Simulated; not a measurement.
System: SiNi₂O₄.

Input file:

```
crystal:
  lattice:
    - [0.0, 4.0475, 4.0475]
    - [4.0475, 0.0, 4.0475]
    - [4.0475, 4.0475, 0.0]
  atoms:
    - { symbol: Ni, position: [0.125, 0.125, 0.125] }
    - { symbol: Ni, position: [0.625, 0.125, 0.125] }
    - { symbol: Ni, position: [0.125, 0.125, 0.625] }
    - { symbol: Ni, position: [0.125, 0.625, 0.125] }
    - { symbol: Si, position: [0.75, 0.75, 0.75] }
    - { symbol: Si, position: [0.5, 0.5, 0.5] }
    - { symbol: O, position: [0.8685, 0.8685, 0.8685] }
    - { symbol: O, position: [0.8555, 0.3815, 0.3815] }
    - { symbol: O, position: [0.8685, 0.8685, 0.3945] }
    - { symbol: O, position: [0.3815, 0.8555, 0.3815] }
    - { symbol: O, position: [0.3945, 0.8685, 0.8685] }
    - { symbol: O, position: [0.3815, 0.3815, 0.3815] }
    - { symbol: O, position: [0.8685, 0.3945, 0.8685] }
    - { symbol: O, position: [0.3815, 0.3815, 0.8555] }
hamiltonian:
  xc: pbe
  pseudopotentials: { kind: paw }
basis:
  ecutwfc: 420
kpoints:
  mp_grid: { grid: [3, 3, 3] }
scf:
  occupations: { method: fermi_dirac, width: 0.05 }
  lower_state_search: "off"
output:
  forces: true
  stress: true
  write_density: true
  write_potential: true
  elf: true
  volumetric_format: npy
```

Run with:

```sh
dft run input.yaml --threads 4 --pin off --max-ram 9216MiB --backend cpu --events-out ev --progress --plain --runs-dir out
```

Below, planes, directions and counts refer to the conventional cell (a = 8.10 Å, b = 8.10 Å, c = 8.10 Å, α = 90.00°, β = 90.00°, γ = 90.00°).

Space group Fd-3m; not relaxed (largest force 0.5 eV/Å); computed without spin polarisation.

Computed with DFT, PBE, PAW, plane waves, scalar-relativistic.

### Predict the valence pseudo-density and electron localisation function between the atoms.

Si–O (1.66 Å): ρ is about 1.2 e/Å³ halfway; the ELF peaks at about 0.85 between the atoms.
Ni–O (2.08 Å): the density is about 0.46 e/Å³ at the midpoint; the ELF peaks at about 0.85 in the valence shell of O, 0.6 Å from its nucleus, and is about 0.15 at the midpoint; no shared electron pair shows on this line.

### Does the calculation give a band gap?

It has no gap at the Fermi level in this calculation; for some compounds with open d or f shells that is a failure of the functional, or of the magnetic order tried, and not a property.

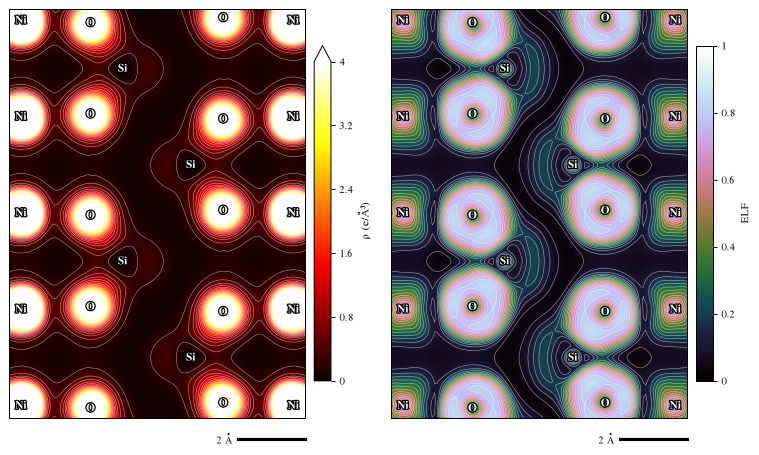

Computed valence pseudo-density and electron localisation function on the (011) plane of the conventional cell, in this order. 

Run time: the run behind this (14 atoms in its input) took 1.8 s of wall time on 4 threads of Arm Neoverse V1, with a peak memory of 0.49 GiB. The host was shared, and the program was a development build.
